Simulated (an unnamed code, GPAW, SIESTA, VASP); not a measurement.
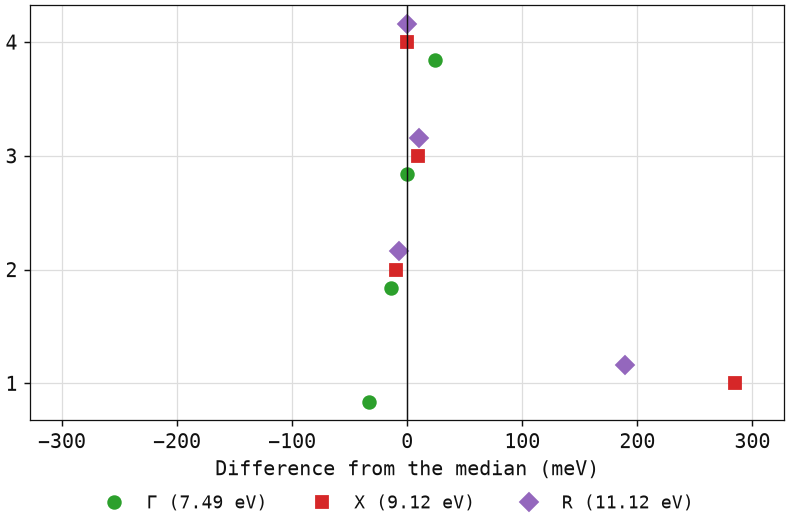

Lowest conduction level at each named k point, counted from the valence-band top at M, for CsCl-type LiF, space group Pm-3m, 2 atoms in the cell; cubic a = 2.560 Å. Four programs ran PBE (no spin polarisation, no spin-orbit coupling) on the same cell and 10×10×10 k mesh. The plot shows each result less the median of the plane-wave and all-electron runs, which the legend gives.

### The programs are unnamed-code LAPW, GPAW, SIESTA and VASP. Which number lies farthest out, and which program is it likely to be?

Number 1, off by +285 meV at X; it is SIESTA (local basis). The numbers: 1 SIESTA; 2 GPAW; 3 unnamed-code LAPW; 4 VASP.

The plane-wave and all-electron programs (unnamed-code LAPW, GPAW and VASP) agree within 39 meV at these points; their potentials differ as well, also in the shells treated as valence. SIESTA departs by up to +285 meV (at X).

| program | kind | valence electrons | Γ (eV) | X (eV) | R (eV) |
| --- | --- | --- | --- | --- | --- |
| SIESTA | local basis | 10 | 7.455 | 9.401 | 11.310 |
| GPAW | plane waves | 8 | 7.474 | 9.106 | 11.114 |
| unnamed-code LAPW | all-electron | – | 7.488 | 9.125 | 11.131 |
| VASP | plane waves | 10 | 7.512 | 9.116 | 11.121 |

Settings. PseudoDojo 0.4 standard (PBE files), Fermi-Dirac smearing of 0.05 eV (SIESTA). GPAW PAW data sets (gpaw-data 1.2.1), 800 eV cutoff, Fermi-Dirac smearing of 0.05 eV (GPAW 26.7.0). all-electron LAPW, Gaussian smearing of 0.05 eV (unnamed code). VASP PAW PBE potentials, release 64 (F, Li_sv), 520 eV cutoff, Fermi-Dirac smearing of 0.05 eV (VASP).

LDA, GGA and most meta-GGA functionals understate gaps. The usual form of LiF is rocksalt. SIESTA: the basis of atomic orbitals isn't converged, which shifts gaps and empty levels.

Run times:

- unnamed code: 2.9 s of wall time on 1 thread of an Arm Neoverse V2, started by `dft run input.yaml --threads 1 --pin off --max-ram 3072MiB --backend cpu --events-out ev --progress --plain --runs-dir out`.
- GPAW: started by `OMP_NUM_THREADS=1 python run.py`.
- SIESTA: started by `siesta LiF.fdf > LiF.out 2>&1`.
- VASP: started by `mpirun -np 1 vasp_std > vasp.out`.

Each run was timed once on a host shared with other jobs, which can slow it. A time includes anything else that the run computed. The unnamed code was a development build.
